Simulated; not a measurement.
System: rocksalt InAs, space group Fm-3m (No. 225), 2 atoms in the primitive cell. The cell is scaled at fixed shape and fractional positions; at the middle volume, cubic a = 5.755 Å. Computed with an electronic-structure code: r2SCAN, built-in PAW, no spin polarisation, no spin-orbit coupling, 8×8×8 k mesh, 500 eV cutoff, Fermi-Dirac smearing of 0.05 eV.

It is a metal. At 23.82 Å³/atom some levels near the Fermi level are W single above at +2.30 eV, L double above at +0.10 eV and X double below at −2.38 eV (named by k point, degeneracy and side).

How does each level move against the Fermi level from 22.39 Å³/atom to 25.25 Å³/atom?

W single above goes from +2.52 to +2.11 eV, L double above stays near +0.09 eV and X double below goes from −2.61 to −2.18 eV.

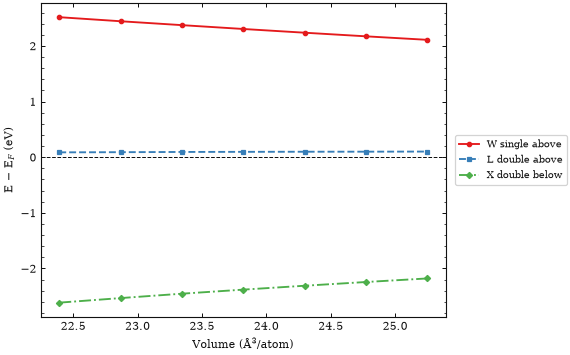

Levels at named k points against volume, from the Fermi level of each run. Each is named by its point, its degeneracy (spin aside) and its side of the Fermi level at the middle volume, where it is the nearest level on that side.

| volume | W single above (eV) | L double above (eV) | X double below (eV) |
| --- | --- | --- | --- |
| 22.39 Å³/atom | 2.52 | 0.09 | −2.61 |
| 22.87 Å³/atom | 2.44 | 0.09 | −2.53 |
| 23.34 Å³/atom | 2.37 | 0.09 | −2.45 |
| 23.82 Å³/atom | 2.30 | 0.10 | −2.38 |
| 24.30 Å³/atom | 2.24 | 0.10 | −2.31 |
| 24.77 Å³/atom | 2.17 | 0.10 | −2.24 |
| 25.25 Å³/atom | 2.11 | 0.10 | −2.18 |

Spin-orbit coupling is left out, which matters for In and As. The PAW data sets were made with another functional. The usual form of InAs is zincblende. The Fermi level is that of this mesh and smearing. The pressure runs from 2 to −5 GPa along the series.

Timing: 7 timed runs behind this (r2SCAN single point; inputs of 2 atoms) needed 2.1 to 3 s of wall time each (median 2.4 s), on 2 threads of Arm Neoverse V1. Launch command: `dft run input.yaml --threads 2 --pin off --max-ram 5632MiB --backend cpu --events-out ev --progress --plain --runs-dir out`. The hosts were shared, so the times are rough. The program was a development build.
